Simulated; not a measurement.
System: zincblende AlP, space group F-43m (No. 216), 2 atoms in the primitive cell, in a cell relaxed beforehand; cubic a = 5.470 Å. Here all lengths are changed by ±0.5 %, and the atoms are carried along without relaxing. Method: PBEsol, all-electron LAPW, no spin polarisation, no spin-orbit coupling, 8×8×8 k mesh.

Unstrained, the conduction levels that are followed lie 1.45 eV (X), 2.71 eV (L) and 3.15 eV (Γ) above the valence top at Γ.

How will the band edges respond?

For each 1 % of strain: +58 meV at X, −111 meV at L and −251 meV at Γ. Over dlnV = 3 % that gives deformation potentials of +1.9 eV at X, −3.7 eV at L and −8.4 eV at Γ, against the valence top.

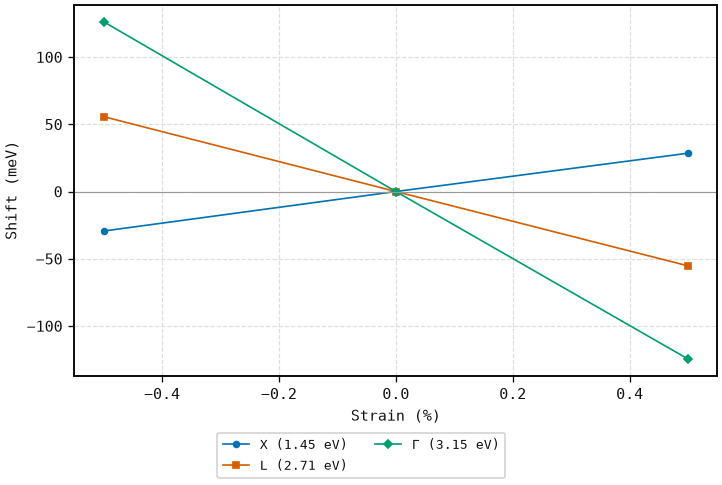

Shifts of the lowest conduction level at the points named, against the centre of the valence top at Γ (unstrained energies in the legend).

LDA, GGA and most meta-GGA functionals understate gaps.

Time and hardware: 3 timed runs behind this (inputs of 2 atoms) needed 3.7 to 4.4 s of wall time each, on one thread of Intel Xeon 6975P-C (Granite Rapids). The hosts were shared with other jobs. The program was a development build.
